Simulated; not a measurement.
Geometry relaxation of TaSe2

TaSe2 (3 atoms in the cell), computed with DFT PBE+D3(BJ), scalar-relativistic, plane waves, PAW, no spin polarisation.

The structure derives from a Materials Project entry. Figures and captions count atoms from 1; the log counts them from 0 in places.

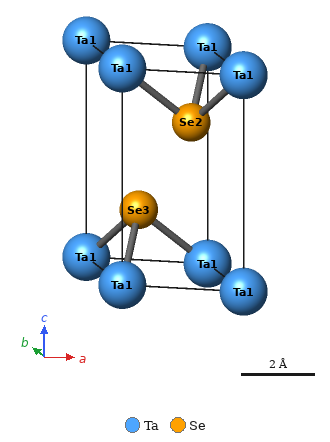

Figure 1. The starting structure (ball-and-stick view of the cell of the calculation, seen slightly off an axis; atoms are numbered from 1 in the order of the input). An atom can appear more than once, as a periodic image.

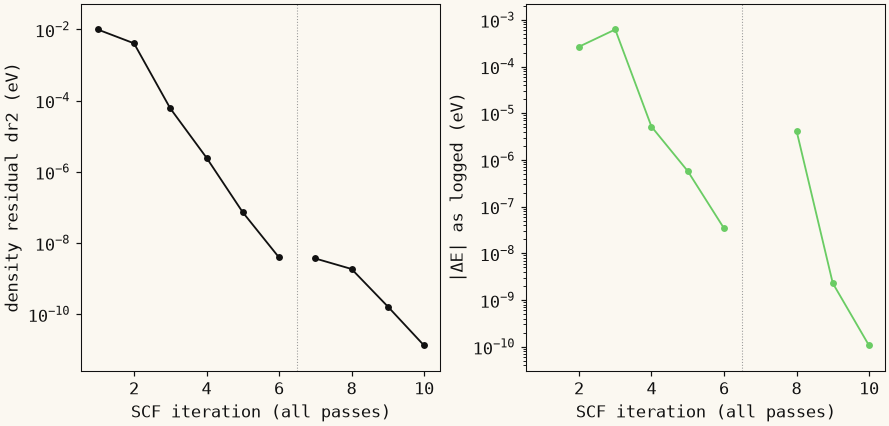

Figure 2. Convergence of the self-consistent field: density residual dr2 and size of the energy change against the SCF iteration. The dotted lines part the SCF passes of the relaxation: geometry steps, rejected trials and re-solves on a re-selected basis. The passes take 6 and 4 iterations.

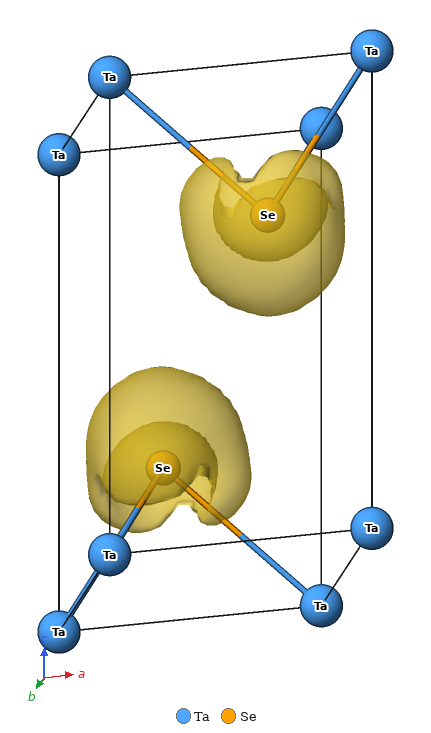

Figure 3. Isosurface of the electron localisation function at 0.75 (yellow), seen at an oblique angle. Core shells and regions of very low density are left out. Sticks mark near contacts. The outline is the cell set on symmetry axes. Along the contacts the grid gives the following. Ta–Se (2.59 Å): the ELF is about 0.45 at the midpoint (a polar contact without a shared pair, in a metal). The fields are those of the smooth PAW valence density.

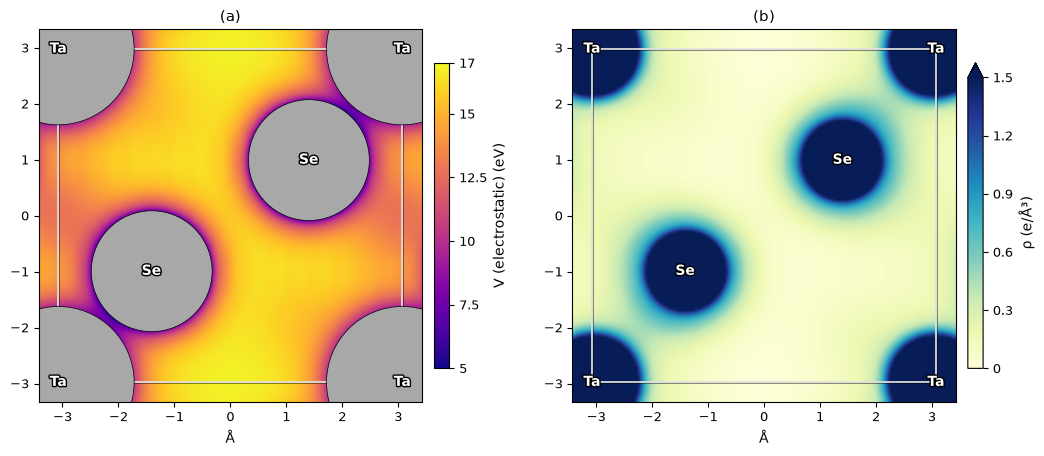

Figure 4. (a) electrostatic potential (local pseudopotential plus Hartree) felt by an electron; (b) valence charge density (pseudo) on the (110) plane of the conventional cell. Grey discs, where drawn, cover atomic cores. The section cuts through Ta and Se sites. Ta–Se (2.59 Å): ρ at the midpoint is about 0.47 e/Å³. Away from the nuclei the density in this plane falls to 0.02 e/Å³ at its lowest. Outside the cores the potential energy rises away from the atoms and is highest about 2.4 Å from the nearest atoms; outside the discs it spans about 11 eV, and its zero is arbitrary.

The input that produced these results follows, with the program's output.

Input
```yaml
crystal:
  lattice:
    - [3.4389257168, 0.0, 0.0]
    - [-1.7194628584, 2.9781970325, 0.0]
    - [0.0, 0.0, 6.1480322355]
  atoms:
    - { symbol: Ta, position: [0.0, 0.0, 0.0] }
    - { symbol: Se, position: [0.6666666667, 0.3333333333, 0.7284966922] }
    - { symbol: Se, position: [0.3333333333, 0.6666666667, 0.2715033078] }
basis:
  ecutwfc: 420
kpoints:
  mp_grid: { grid: [12, 12, 6] }
hamiltonian:
  xc: pbe
  dispersion: d3bj
scf:
  occupations: { method: gaussian, width: 0.1 }
output:
  forces: true
  stress: true
  eigenvalues: true
  write_density: true
  write_potential: true
  elf: true
  volumetric_format: npy
relax:
  adjacent_minimum: "off"
  f_tol: 0.02
  max_steps: 70
  cell: { stress_tol: 0.1 }
```

Launched with:
```bash
dft run input.yaml --threads 2 --pin off --max-ram 5120MiB --backend cpu --events-out ev --progress --plain --runs-dir out
```

Output
```
Engine: dft, x86_64-unknown-linux-gnu
Pseudopotentials: kind: paw
Pseudopotential: Ta, paw, valence charge 13, recommended cutoff 420 eV (normal), Ta.paw
Pseudopotential: Se, paw, valence charge 16, recommended cutoff 420 eV (normal), Se.paw
Functional definition: PBE
  parameter kappa = 0.804
  parameter beta = 0.06672455060314922
  exchange = pbe_x(kappa = kappa, mu = beta*pi^2/3)
  correlation = pbe_c(beta = beta)
Crystal: 3 atoms, lattice volume = 62.967 Å³
Basis set: ecut = 420 eV, 1245 PW (Γ), exchange–correlation on 48×48×90 points (8 copies of the dense FFT grid, shifted against one another)
Bands: 27, of which v1, the nominal top of the filled ones, is band 23 counted from 1 (22 counted from 0)
Symmetry: 12 space group operations
Space group: P-3m1 (ITA 164), of the structure as read, at distance tolerance 4.0e-5 Å
k-points: 100 of 864
Non-local potential: Ta, projectors of the file, l = 0: 3, l = 1: 2, l = 2: 2, l = 3: 1
Non-local potential: Se, projectors of the file, l = 0: 2, l = 1: 2, l = 2: 3, l = 3: 1
PAW form: soft (Blöchl's): semilocal exchange-correlation on the pseudo side does not see the compensation charge
PAW one-centre angular grid: Ta, 590 points (default); XC on 64 Gauss nodes
PAW one-centre angular grid: Se, 590 points (default); XC on 64 Gauss nodes
Initial density: superposition of atomic densities (neutral atoms: chi_scale 0, normalization atom), corrected by the library's trained network
Initial wavefunctions: pseudopotential atomic-orbital guess
Functional: x = pbe(κ = 0.804, μ = 0.2195149727645171), c = pbe(β = 0.06672455060314922)
SCF iter   1: F=—  HF=-20874.124134 eV  |F-HF|=—  |Δ(HF+E_count)|=         —  Δρ=2.21e-3  dr2=9.96e-3  ethr=1.77e-3  ⟨swp⟩=5.3  Hψ=10956  notcnv=0
preconditioner: auto → LDOS  [metal: Δε(μ)=0.011 eV  Ē_g=8.448 eV  σ=0.100 eV  W_gap=0.06  n_scr=22 (ndim 8)  ℏωp=19.3 eV  f_vac=0.018  D(μ)=1.48/eV (n_scr^D=4)  β→1.0]
SCF iter   2: F=—  HF=-20874.124401 eV  |F-HF|=—  |Δ(HF+E_count)|=   2.66e-4  Δρ=1.33e-3  dr2=4.07e-3  ethr=2.21e-5  ⟨swp⟩=2.0  Hψ=3964  notcnv=0
SCF iter   3: F=—  HF=-20874.123779 eV  |F-HF|=—  |Δ(HF+E_count)|=   6.22e-4  Δρ=2.42e-4  dr2=6.05e-5  ethr=9.05e-6  ⟨swp⟩=2.0  Hψ=3331  notcnv=0  defer=4
SCF iter   4: F=—  HF=-20874.123784 eV  |F-HF|=—  |Δ(HF+E_count)|=   5.16e-6  Δρ=6.26e-5  dr2=2.48e-6  ethr=1.34e-7  ⟨swp⟩=2.0  Hψ=3535  notcnv=0  defer=4
iter 5 did not close the SCF: its close was put off for the readings that it lacked (scf_convergence_deferred on its scf_iter line)
SCF iter   5: F=-20874.123785 eV  HF=-20874.123785 eV  |F-HF|=7.88e-9  |Δ(HF+E_count)|=   5.77e-7  Δρ=1.24e-5  dr2=7.25e-8  ethr=5.52e-9  ⟨swp⟩=2.0  Hψ=3660  notcnv=0  defer=4
SCF iter   6: F=-20874.123785 eV  HF=-20874.123785 eV  |F-HF|=6.26e-10  |Δ(HF+E_count)|=   3.43e-8  Δρ=3.46e-6  dr2=3.90e-9  ethr=1.61e-10  ⟨swp⟩=6.8  Hψ=17570  notcnv=0
SCF 1 converged in 6 iterations: F = -20874.123785 eV  dr2 = 3.90e-9
  greatest PAW one-centre occupation: 1.000 electrons in one spin orbital (limit 2), on the Se atom at site 2 (counted from 0), in its partial waves of l = 2
relax step   1: F+E_penalty+E_count = -20874.12378457 eV  Δ(F+E_penalty+E_count) = +0.000e0 eV  max|allowed force component| = 4.022e-4 eV/Å  Δτ_max = 0.0000 Å  P = +0.000 GPa  Ω = 62.967 Å³  (6 SCF iters, dr2 threshold 1.00e-7 eV, accepted)
Initial density: handed on by an earlier stage of this run
Initial wavefunctions: pseudopotential atomic-orbital guess (no wavefunctions were taken with the density)
iter 1 solved again at ethr=3.01e-8 eV; its pass at ethr=3.10e-3 eV (dr2=1.35e-5 eV) is discarded
SCF iter   1: F=—  HF=-20874.123789 eV  |F-HF|=—  |Δ(HF+E_count)|=         —  Δρ=3.46e-6  dr2=3.65e-9  ethr=3.01e-8  ⟨swp⟩=3.4  Hψ=17575  notcnv=0
preconditioner: auto → LDOS  [metal: Δε(μ)=0.010 eV  Ē_g=8.429 eV  σ=0.100 eV  W_gap=0.05  n_scr=22 (ndim 8)  ℏωp=19.3 eV  f_vac=0.019  D(μ)=1.51/eV (n_scr^D=4)  β→1.0]
SCF iter   2: F=—  HF=-20874.123785 eV  |F-HF|=—  |Δ(HF+E_count)|=   4.24e-6  Δρ=1.37e-6  dr2=1.85e-9  ethr=8.12e-12  ⟨swp⟩=3.0  Hψ=5501  notcnv=0
SCF iter   3: F=—  HF=-20874.123785 eV  |F-HF|=—  |Δ(HF+E_count)|=   2.29e-9  Δρ=5.93e-7  dr2=1.63e-10  ethr=4.11e-12  ⟨swp⟩=2.0  Hψ=4856  notcnv=0
SCF iter   4: F=-20874.123785 eV  HF=-20874.123785 eV  |F-HF|=3.64e-12  |Δ(HF+E_count)|=  1.06e-10  Δρ=1.45e-7  dr2=1.31e-11  ethr=1.00e-12  ⟨swp⟩=6.6  Hψ=12774  notcnv=0
SCF 2 converged in 4 iterations: F = -20874.123785 eV  dr2 = 1.31e-11
relax step   2: F+E_penalty+E_count = -20874.12378457 eV  Δ(F+E_penalty+E_count) = -2.659e-9 eV  max|allowed force component| = 3.971e-4 eV/Å  Δτ_max = 0.0000 Å  P = +0.000 GPa  Ω = 62.967 Å³  stress off target by 8.49e-4 GPa  SCF on the basis re-selected at this cell (its energy is not comparable with the rows above)  (4 SCF iters)
basis re-selected at this cell: Δ(F+E_penalty+E_count) = -2.659e-9 eV, ΔP = +0.000 GPa vs the last step (what re-selecting the basis moved, of the pressure what is left beyond the Pulay correction that the steps carried, after the strain that the cell walked since its last selection, with what the two solves' SCF thresholds leave and, on support functions, any second-order correction that the steps lacked; it is no measure of the basis error at this ecutwfc). This SCF's stress stands 8.49e-4 GPa from its target on what of the cell is left free (relax.cell.stress_tol is 1.00e-1 GPa) and its largest allowed force component is 3.97e-4 eV/Å (relax.f_tol is 2.00e-2 eV/Å): within both
SCF converged after 4 iterations
Free energy (F): -20874.123785 eV
Harris-Foulkes:  -20874.123785 eV  (|F-HF|=3.64e-12)
Internal energy: -20874.116223 eV  (E = F + TS)
E sigma→0 (E₀):  -20874.120004 eV
Entropy (-TS):   -0.007561 eV (-2.520 meV/atom)
Fermi energy:    12.559138 eV
--- Per-component energies (eV) ---
  E_band       = -838.910386
  E_kinetic    = 604.503910
  E_local      = -5283.990390  (includes V_loc(G=0)·N_el)
  E_nonlocal   = -1177.098924
  E_hartree    = 2547.396833
  E_xc         = -428.110837
  E_vxc        = -402.090794  (∫ρ·V_xc dr)
  E_paw        = -12219.120433  (= ΣΔE_a)
  E_vpaw       = 324.973180  (= ΣTr[D̂ρ^β])
  E_aug_tail   = -0.001005  (compensation charges beyond the density's cutoff)
  E_ewald      = -4916.299659
  E_disp       = -1.395717  (pairwise vdW)
  E_smearing   = -0.007561  (= −TS)
  E_closure    = 0.000000  (closes the sum)
  Σ components = -20874.123785   (vs F -20874.123785, Δ=0.00e0)
--- Forces (eV/Å), atoms counted from 1 ---
  atom   1  Ta     0.00000000    -0.00000000     0.00000000
  atom   2  Se     0.00000000     0.00000000    -0.00039711
  atom   3  Se    -0.00000000    -0.00000000     0.00039711
  max |Σ_I F_I| component: 1.05e-30 eV/Å
--- Stress (GPa, compression-positive) ---
        0.000849       0.000000      -0.000000
        0.000000       0.000849      -0.000000
       -0.000000       0.000000      -0.000596
  P = ⅓ Tr σ = 0.0004 GPa (0.004 kbar)
--- Band table (eV; the first three rows and the last of 100) ---
  k-point 0: bands = ["-56.1271", "-35.3036", "-35.3036", "-35.3030", "-35.3030", "-35.2951", "-35.2947", "-35.2947", "-35.2947", "-35.2947", "-35.2945", "-22.5849", "-22.5837", "-22.5837", "-2.4375", "-0.7491", "5.6174", "9.5159", "9.5159", "11.8004", "12.2306", "12.6693", "12.6693", "12.8363", "12.8363", "16.2294", "16.2294"]
  k-point 1: bands = ["-56.1271", "-35.3038", "-35.3038", "-35.3029", "-35.3029", "-35.2951", "-35.2948", "-35.2948", "-35.2946", "-35.2946", "-35.2946", "-22.5849", "-22.5837", "-22.5837", "-2.3606", "-0.8914", "5.8976", "9.5309", "9.5309", "10.8007", "12.5963", "12.5963", "12.8296", "12.8296", "12.8629", "16.3663", "16.3663"]
  k-point 2: bands = ["-56.1271", "-35.3039", "-35.3039", "-35.3027", "-35.3027", "-35.2950", "-35.2949", "-35.2949", "-35.2947", "-35.2945", "-35.2945", "-22.5850", "-22.5837", "-22.5837", "-2.1510", "-1.2232", "6.6155", "9.5290", "9.5620", "9.5620", "12.4590", "12.4590", "12.8158", "12.8158", "13.2491", "16.6447", "16.6447"]
  k-point 99: bands = ["-56.1175", "-35.3046", "-35.3034", "-35.3034", "-35.3021", "-35.2940", "-35.2940", "-35.2940", "-35.2937", "-35.2933", "-35.2933", "-22.7324", "-22.7324", "-22.5330", "-0.3377", "-0.3377", "7.4246", "7.4246", "7.5173", "8.6411", "9.3080", "9.3080", "13.5966", "13.5966", "14.1231", "17.5209", "17.5209"]
--- Relaxed structure (1 steps of the walk, 1 accepted, 1 SCFs on fresh bases) ---
  F+E_penalty+E_count = -20874.12378457 eV   max|allowed force component| = 3.971e-4 eV/Å   (the final SCF, on the basis selected at the relaxed cell)
  cell:  # Å, volume = 62.9669 Å³
    - [3.4389257168136194, 0.0, 0.0]
    - [-1.7194628584068097, 2.978197032488205, 0.0]
    - [0.0, 0.0, 6.1480322355]
  atoms:
    - { symbol: Ta, position: [0.0, 0.0, 0.0] }
    - { symbol: Se, position: [0.6666666666666666, 0.3333333333333333, 0.7284966921999999] }
    - { symbol: Se, position: [0.3333333333333333, 0.6666666666666666, 0.2715033078] }
```

Trajectory as extended XYZ (Å, eV, eV/Å), 2 frames, from step=1 to step=2
```
3
Lattice="3.4389 0.0000 0.0000 -1.7195 2.9782 0.0000 0.0000 0.0000 6.1480" Properties=species:S:1:pos:R:3:forces:R:3 step=1 energy=-20874.12378 pressure_GPa=0.00
Ta    0.0000    0.0000    0.0000    0.0000   0.0000   0.0000
Se    1.7195    0.9927    4.4788    0.0000   0.0000  -0.0004
Se    0.0000    1.9855    1.6692    0.0000   0.0000   0.0004
3
Lattice="3.4389 0.0000 0.0000 -1.7195 2.9782 0.0000 0.0000 0.0000 6.1480" Properties=species:S:1:pos:R:3:forces:R:3 step=2 energy=-20874.12378 pressure_GPa=0.00
Ta    0.0000    0.0000    0.0000    0.0000   0.0000   0.0000
Se    1.7195    0.9927    4.4788    0.0000   0.0000  -0.0004
Se    0.0000    1.9855    1.6692    0.0000   0.0000   0.0004
```

Key numbers

```tsv
quantity	value
outcome	converged
space group (tolerance 0.01 Å)	P-3m1 (164)
electrons treated	45
free energy	−20874.1238 eV
Fermi energy	12.559 eV
gap on the k-point mesh	none (metallic)
pressure	0.00 GPa
final volume	62.97 Å³
largest force (length of the vector) at the end	under 0.001 eV/Å
final cell	a = 3.439 Å, b = 3.439 Å, c = 6.148 Å, α = 90.00°, β = 90.00°, γ = 120.00°
hardware	2 threads of Intel Xeon (Sapphire Rapids), 16 GiB of memory available, shared host
wall time	5.8 s (CPU time 11 s)
peak memory	0.51 GiB
```

Spin–orbit coupling is left out, which matters for Ta.
